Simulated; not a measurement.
# Si$_{16}$NO$_{31}$: single-point calculation (part 2 of 2)

Continued. System: Si$_{16}$NO$_{31}$ (defect cell, 48 atoms in the cell). Method: DFT PBE, scalar-relativistic, plane waves, PAW, spin-polarised; cutoff 420 eV, 2×2×2 k-mesh, Gaussian smearing of 0.05 eV, collinear spins. The structure derives from an entry of the Crystallography Open Database.

### Output, continued
```
--- Forces (eV/Å), atoms counted from 1 ---
  atom   1  Si    -0.00006530     0.00093178     0.00250397
  atom   2  Si    -0.00104517    -0.00085673     0.00007454
  atom   3  Si    -0.00047095    -0.00030458    -0.00131745
  atom   4  Si    -0.00064594     0.00132749     0.00202227
  atom   5  Si     0.00138928     0.00118688     0.00129704
  atom   6  Si     0.00447401    -0.00204050     0.00205730
  atom   7  Si     0.00146932    -0.00104700    -0.00257433
  atom   8  Si    -0.00350653     0.00682962    -0.00705117
  atom   9  Si     0.00703188     0.00729160     0.00522654
  atom  10  Si    -0.00261629     0.00148694    -0.00235402
  atom  11  Si     0.00039835     0.00551074     0.00058532
  atom  12  Si     0.00083248     0.00829542    -0.00450837
  atom  13  Si     0.00038629    -0.00104955    -0.00058042
  atom  14  Si     0.00186411    -0.00405751    -0.00075361
  atom  15  Si     0.00192636    -0.00232118    -0.00115917
  atom  16  Si    -0.00252676    -0.00455054    -0.00257118
  atom  17  N     -0.00117349    -0.00351667    -0.00251571
  atom  18  O      0.00195127     0.00088116     0.00119944
  atom  19  O      0.00028603    -0.00122459    -0.00044074
  atom  20  O     -0.00158139    -0.00023467     0.00007008
  atom  21  O     -0.00094066     0.00064468    -0.00007906
  atom  22  O      0.00023830    -0.00218775     0.00117114
  atom  23  O     -0.00033472    -0.00011557    -0.00022513
  atom  24  O     -0.00051553     0.00042177    -0.00093951
  atom  25  O      0.00333914     0.00355132     0.00305583
  atom  26  O      0.00010678    -0.00249632    -0.00129651
  atom  27  O      0.00136534    -0.00132965    -0.00252291
  atom  28  O     -0.00139507    -0.00089018     0.00189247
  atom  29  O      0.00023883     0.00123468    -0.00057154
  atom  30  O     -0.00354307     0.00148099     0.00017000
  atom  31  O     -0.00126522    -0.00002344     0.00091614
  atom  32  O      0.00002937    -0.00094311     0.00259553
  atom  33  O     -0.00248308     0.00067879     0.00074073
  atom  34  O      0.00124308    -0.00007774     0.00000464
  atom  35  O     -0.00023793    -0.00215390     0.00213616
  atom  36  O     -0.00169137    -0.00304086     0.00154822
  atom  37  O     -0.00039990    -0.00075451    -0.00090393
  atom  38  O      0.00094470    -0.00087910    -0.00080358
  atom  39  O     -0.00132540    -0.00105956     0.00251489
  atom  40  O     -0.00124930     0.00065131    -0.00030772
  atom  41  O     -0.00046497    -0.00195451    -0.00337202
  atom  42  O     -0.00030940     0.00077373     0.00021627
  atom  43  O      0.00020864    -0.00190405     0.00067845
  atom  44  O     -0.00003468    -0.00258509     0.00298986
  atom  45  O      0.00102875     0.00021993     0.00015054
  atom  46  O     -0.00053181     0.00035391    -0.00020911
  atom  47  O     -0.00007529     0.00087684     0.00107807
  atom  48  O     -0.00032287    -0.00103456     0.00016262
  max |Σ_I F_I| component: 3.83e-6 eV/Å
--- Band table (eV; the first three rows and the last of 16) ---
  k-point 0 ↑: bands = ["-17.8440", "-17.4146", "-17.4109", "-17.3955", "-17.3063", "-16.9540", "-16.9464", "-16.9268", "-16.9107", "-16.9081", "-16.7400", "-16.4435", "-16.4164", "-16.4114", "-16.2881", "-15.8508", "-15.8480", "-15.8270", "-15.8223", "-15.8126", "-15.8025", "-15.7942", "-15.7939", "-15.7870", "-15.7782", "-15.7719", "-15.7603", "-15.7578", "-15.7509", "-15.7427", "-15.7283", "-11.7700", "-7.4932", "-6.6517", "-6.6076", "-6.5993", "-6.4850", "-5.7438", "-5.7408", "-5.7219", "-5.6532", "-5.4715", "-5.4343", "-4.5457", "-4.5216", "-4.4990", "-4.4317", "-4.0132", "-3.9941", "-3.7507", "-3.7442", "-3.7388", "-3.7318", "-3.6857", "-3.5675", "-3.5490", "-3.5184", "-3.4888", "-3.4300", "-3.4207", "-3.3768", "-3.3274", "-3.3132", "-2.5999", "-1.5394", "-1.5313", "-1.5177", "-1.5170", "-1.4441", "-1.4391", "-1.3911", "-1.3893", "-1.2642", "-1.1355", "-1.1216", "-1.0666", "-1.0399", "-1.0038", "-0.9549", "-0.7989", "-0.7697", "-0.7683", "-0.7571", "-0.7301", "-0.7102", "-0.6904", "-0.6495", "-0.6434", "-0.6235", "-0.5978", "-0.3315", "-0.3070", "-0.2541", "-0.2370", "-0.2177", "-0.1636", "-0.1080", "-0.1049", "-0.0736", "-0.0647", "-0.0040", "0.0112", "0.0694", "0.1596", "0.4493", "0.4698", "0.4708", "0.4868", "0.4994", "0.5107", "0.5670", "0.6913", "0.8930", "0.9055", "0.9093", "0.9216", "0.9290", "0.9507", "0.9599", "0.9813", "0.9861", "0.9920", "1.0356", "1.1019", "1.1364", "1.1460", "1.2897", "1.8138", "7.2177", "9.5012", "9.5101", "9.5342", "9.6166", "9.8449", "10.2023", "10.2206", "10.4254", "10.4303", "10.4500", "10.4534", "10.6417", "10.6678", "10.6753", "10.7262", "10.7420", "10.7818"]
  k-point 1 ↑: bands = ["-17.6174", "-17.5884", "-17.4185", "-17.4089", "-17.4054", "-17.2875", "-16.9310", "-16.9126", "-16.9102", "-16.7715", "-16.4262", "-16.3984", "-16.3878", "-16.3122", "-16.1349", "-16.1246", "-15.8562", "-15.8528", "-15.8423", "-15.8329", "-15.8159", "-15.8096", "-15.8079", "-15.7892", "-15.7884", "-15.7762", "-15.7701", "-15.7629", "-15.7496", "-15.7356", "-15.7342", "-11.7756", "-6.8857", "-6.8755", "-6.6131", "-6.5663", "-6.5361", "-6.4385", "-5.7206", "-5.7024", "-5.6966", "-5.5767", "-4.6701", "-4.6381", "-4.6328", "-4.5717", "-4.2031", "-4.2005", "-3.8564", "-3.8460", "-3.8374", "-3.8080", "-3.7618", "-3.7560", "-3.7131", "-3.6595", "-3.4778", "-3.4378", "-3.4137", "-3.4051", "-3.3644", "-3.3514", "-3.3078", "-2.6528", "-1.5989", "-1.5889", "-1.5858", "-1.5614", "-1.4251", "-1.4112", "-1.3652", "-1.3448", "-1.0682", "-1.0674", "-1.0602", "-1.0412", "-1.0388", "-0.9624", "-0.9017", "-0.8424", "-0.6991", "-0.6757", "-0.6751", "-0.6623", "-0.6339", "-0.6002", "-0.5093", "-0.5032", "-0.4972", "-0.4708", "-0.3921", "-0.3674", "-0.3670", "-0.3667", "-0.3473", "-0.3283", "-0.2145", "-0.1626", "0.0886", "0.1184", "0.2783", "0.2946", "0.3191", "0.3278", "0.3569", "0.3727", "0.3864", "0.4071", "0.4087", "0.4338", "0.4792", "0.5869", "0.6851", "0.7203", "0.7397", "0.8132", "0.8757", "0.8867", "0.8939", "1.0166", "1.0175", "1.0219", "1.0763", "1.0802", "1.1010", "1.1057", "1.2766", "1.7677", "8.3383", "8.3804", "9.2793", "9.3139", "9.3347", "9.3880", "10.2328", "10.2907", "10.4955", "10.5239", "10.5340", "10.5532", "10.5877", "10.6432", "10.6574", "10.7134", "11.1773", "11.1866"]
  k-point 2 ↑: bands = ["-17.6745", "-17.6463", "-17.3015", "-17.2940", "-17.2679", "-17.2574", "-17.2503", "-17.0944", "-16.5922", "-16.5746", "-16.5627", "-16.5491", "-16.5400", "-16.3420", "-16.0454", "-16.0385", "-15.8482", "-15.8459", "-15.8294", "-15.8225", "-15.8197", "-15.8050", "-15.8003", "-15.7959", "-15.7914", "-15.7776", "-15.7732", "-15.7609", "-15.7596", "-15.7542", "-15.7413", "-11.7729", "-7.1192", "-7.0709", "-6.3567", "-6.3443", "-6.3265", "-6.3036", "-6.2116", "-6.1090", "-5.0450", "-5.0194", "-4.9979", "-4.9024", "-4.7928", "-4.7824", "-4.2145", "-4.1954", "-3.9397", "-3.9002", "-3.6394", "-3.6274", "-3.6074", "-3.5942", "-3.5920", "-3.5682", "-3.5470", "-3.4920", "-3.4602", "-3.4367", "-3.4187", "-3.3804", "-3.3770", "-2.6272", "-1.5525", "-1.5487", "-1.5374", "-1.5223", "-1.4426", "-1.4128", "-1.3145", "-1.2972", "-1.2251", "-1.2083", "-1.1881", "-1.1456", "-0.9759", "-0.9378", "-0.8984", "-0.8666", "-0.8111", "-0.7733", "-0.7389", "-0.7287", "-0.7233", "-0.6683", "-0.6450", "-0.6321", "-0.4802", "-0.4692", "-0.3347", "-0.3302", "-0.2928", "-0.2495", "-0.1636", "-0.1350", "-0.0903", "-0.0392", "-0.0214", "0.0049", "0.1627", "0.1723", "0.2041", "0.2297", "0.2410", "0.2911", "0.3415", "0.3744", "0.4368", "0.4649", "0.4907", "0.6836", "0.8466", "0.8499", "0.8688", "0.9098", "0.9271", "0.9431", "1.0065", "1.0125", "1.0310", "1.0415", "1.0457", "1.0583", "1.0898", "1.0926", "1.2758", "1.7840", "8.1419", "8.1877", "9.6625", "9.6930", "9.7830", "9.8302", "9.8362", "9.8540", "10.3528", "10.4486", "10.5698", "10.6122", "10.7462", "10.7582", "10.7791", "10.8188", "10.8328", "10.8635"]
  k-point 7 ↓: bands = ["-17.6061", "-17.5656", "-17.4171", "-17.4149", "-17.4022", "-17.2708", "-16.9371", "-16.9293", "-16.9106", "-16.7822", "-16.3917", "-16.3856", "-16.3768", "-16.2885", "-16.1308", "-16.0736", "-15.8380", "-15.8254", "-15.8174", "-15.8136", "-15.8068", "-15.8031", "-15.8007", "-15.7928", "-15.7922", "-15.7859", "-15.7779", "-15.7715", "-15.7617", "-15.7478", "-15.7433", "-10.7536", "-6.9816", "-6.9214", "-6.6053", "-6.5843", "-6.5238", "-6.4110", "-5.6191", "-5.6059", "-5.5213", "-5.4616", "-4.6887", "-4.6747", "-4.6508", "-4.5982", "-4.5646", "-4.4400", "-3.7641", "-3.7078", "-3.6508", "-3.6292", "-3.6138", "-3.5874", "-3.5765", "-3.5530", "-3.5357", "-3.4924", "-3.4702", "-3.4413", "-3.4298", "-3.4130", "-3.3793", "-2.4394", "-1.4821", "-1.4670", "-1.4382", "-1.4322", "-1.4287", "-1.4108", "-1.3787", "-1.3443", "-1.3048", "-1.2928", "-1.1535", "-1.1233", "-1.1096", "-1.0178", "-0.8523", "-0.8416", "-0.8334", "-0.7926", "-0.7821", "-0.7205", "-0.6119", "-0.5932", "-0.5793", "-0.5510", "-0.5015", "-0.4425", "-0.3742", "-0.2775", "-0.0713", "-0.0572", "-0.0565", "-0.0403", "-0.0325", "-0.0194", "-0.0017", "0.0175", "0.0853", "0.1150", "0.2162", "0.2232", "0.2322", "0.2485", "0.2675", "0.3460", "0.3640", "0.4059", "0.5665", "0.7221", "0.9058", "0.9132", "0.9347", "0.9449", "0.9516", "0.9525", "0.9698", "1.0140", "1.0342", "1.0542", "1.0666", "1.0731", "1.0890", "1.0938", "2.1571", "3.1954", "8.5206", "8.5564", "9.2185", "9.2442", "9.2666", "9.3883", "10.4850", "10.5359", "10.5501", "10.6083", "10.7012", "10.7178", "10.8095", "10.8440", "10.8638", "10.8946", "10.9664", "10.9923"]
--- Löwdin populations: 48 sites ---
  site symbol       q [e]    m [muB]
     0     Si      2.2054    -0.0002
     1     Si      2.2042    -0.0000
     2     Si      2.2007    -0.0001
     3     Si      2.2032    -0.0000
     4     Si      2.2030    -0.0009
     5     Si      2.2057    -0.0004
     6     Si      2.2036    -0.0000
     7     Si      2.2858    -0.0047
     8     Si      2.2858    -0.0047
     9     Si      2.2032    -0.0000
    10     Si      2.2054    -0.0002
    11     Si      2.2030    -0.0009
    12     Si      2.2036    -0.0000
    13     Si      2.2007    -0.0001
    14     Si      2.2042    -0.0000
    15     Si      2.2057    -0.0004
    16      N      5.6775     0.8733
    17      O      6.7865     0.0001
    18      O      6.7861     0.0003
    19      O      6.7857     0.0019
    20      O      6.7865     0.0001
    21      O      6.7876    -0.0000
    22      O      6.7869     0.0000
    23      O      6.7861     0.0003
    24      O      6.7818     0.0113
    25      O      6.7864     0.0000
    26      O      6.7872     0.0008
    27      O      6.7865     0.0006
    28      O      6.7863     0.0006
    29      O      6.7851     0.0003
    30      O      6.7862     0.0000
    31      O      6.7823     0.0072
    32      O      6.7716     0.0449
    33      O      6.7876     0.0004
    34      O      6.7860     0.0000
    35      O      6.7718     0.0445
    36      O      6.7859     0.0000
    37      O      6.7865     0.0001
    38      O      6.7865     0.0001
    39      O      6.7875     0.0004
    40      O      6.7822     0.0073
    41      O      6.7865     0.0006
    42      O      6.7817     0.0115
    43      O      6.7864     0.0006
    44      O      6.7862     0.0000
    45      O      6.7872     0.0008
    46      O      6.7864     0.0000
    47      O      6.7852     0.0003
  spilling = 0.013989 (of n_electrons = 255.000000)
--- Band densities, each state counted as filled ---
  window                                       electrons  max residual (eV)  cut levels
  e_range: [-1.11, -0.5]             1.000000 + 1.000000             6.5e-7           0
  e_range: [0.5, 1.11]               0.000000 + 1.000000             9.7e-5           0
  e_range: [0.48, 0.55]              0.000000 + 1.000000             9.7e-5           0
  e_range: [-0.57, -0.48]            0.000000 + 1.000000             6.5e-7           0
  e_range: [-0.94, -0.83]            1.000000 + 0.000000             5.0e-7           0
```

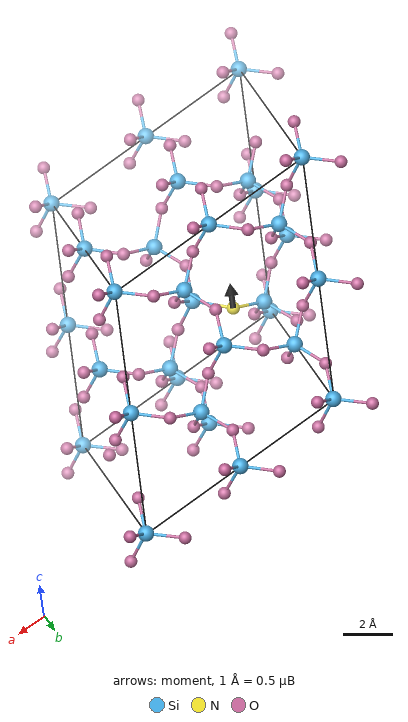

**Figure 1.** Magnetic moments of the sites as black arrows (ball-and-stick view of the cell of the calculation, seen at an oblique angle; bonded neighbours outside the cell are drawn too); small moments hardly show. The run is collinear, so the axis drawn is arbitrary. Site moments: N17 (0.52 μB). They are counted near the atoms and needn't add up to the moment of the cell. Atoms are counted from 1 in the order of the input.

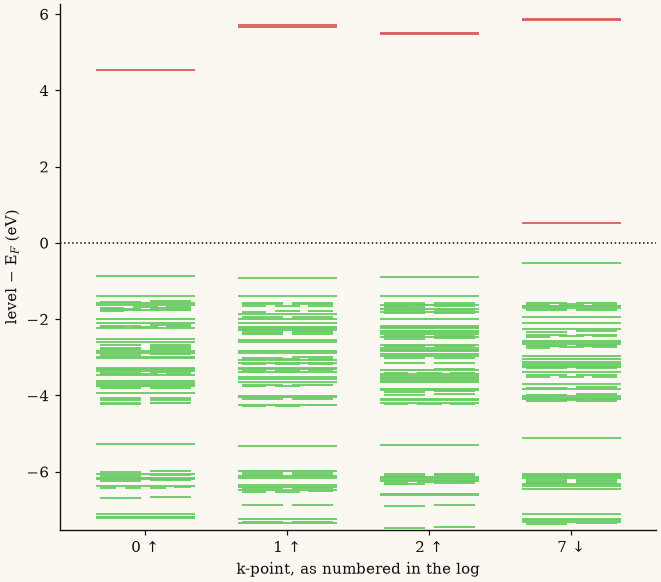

**Figure 2.** Kohn–Sham levels near the Fermi level (dotted) at the few k-points that the log prints; levels within 0.02 eV of each other stand side by side. Among these points the highest filled and lowest empty levels are 1.04 eV apart; the gap on the full mesh, 1.01 eV, has an edge at a point that isn't printed.

The run behind this (48 atoms in its input, 3 SCF iterations) took 47 s of wall time on 4 threads of Arm Neoverse V1, with a peak memory of 3 GiB. Launch command: `dft run input.yaml --threads 4 --pin off --max-ram 10240MiB --backend cpu --events-out ev --progress --plain --runs-dir out`. The host was shared, so the time is rough. The program was a development build.
